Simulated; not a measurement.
Cell and atoms:

```cif
data_structure
_symmetry_space_group_name_H-M 'P 1'
_symmetry_Int_Tables_number 1
_cell_length_a 4.7869
_cell_length_b 4.7869
_cell_length_c 4.7869
_cell_angle_alpha 90.000
_cell_angle_beta 90.000
_cell_angle_gamma 90.000
_cell_volume 109.69
loop_
_atom_site_label
_atom_site_type_symbol
_atom_site_fract_x
_atom_site_fract_y
_atom_site_fract_z
_atom_site_occupancy
Hf1 Hf 0.00000 0.00000 0.00000 1
N1 N 0.25000 0.25000 0.25000 1
Hf2 Hf 0.00000 0.50000 0.50000 1
N2 N 0.25000 0.75000 0.75000 1
Hf3 Hf 0.50000 0.00000 0.50000 1
N3 N 0.75000 0.25000 0.75000 1
Hf4 Hf 0.50000 0.50000 0.00000 1
N4 N 0.75000 0.75000 0.25000 1
```

Question: Work out the structure from the coordinates.

Answer: Its composition is HfN. Its lattice is face-centred cubic, its space group F-43m (No. 216). The prototype is zinc blende (sphalerite type). Atoms per cell: 8 (4 Hf, 4 N). Hf is surrounded by four N in a tetrahedral arrangement at 2.07 Å. Around each N lie four Hf in a tetrahedral arrangement at 2.07 Å. Some metal-metal contacts may not be counted. The bonds build a three-dimensional framework.

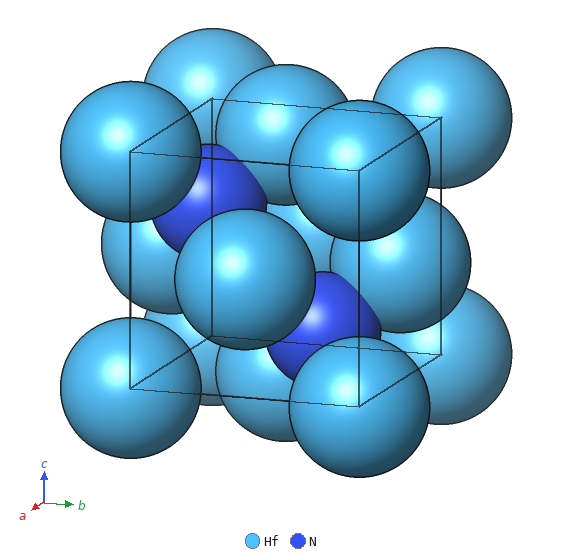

Crystal structure, space-filling style, seen slightly off an axis. Thin lines show the conventional unit cell, with boundary atoms drawn in all their periodic places.

Starting structure: a structure listed in the Materials Project. The cell was then strained or its atoms displaced on purpose. A calculation with the program used it as input.

At this level of theory the run's own cell isn't at rest (compressed, at 11 GPa), so its distances can differ from those at equilibrium, the more so the softer the solid.

Time and hardware: the PBEsol single point behind this (2 atoms in its input) took 9.4 s of wall time on one thread of Intel Xeon at 2.7 GHz, with a peak memory of 0.4 GiB. The command was `dft run input.yaml --threads 1 --pin off --max-ram 2560MiB --backend cpu --events-out ev --progress --plain --runs-dir out`. The host was shared, so the time is rough. The program was a development build.
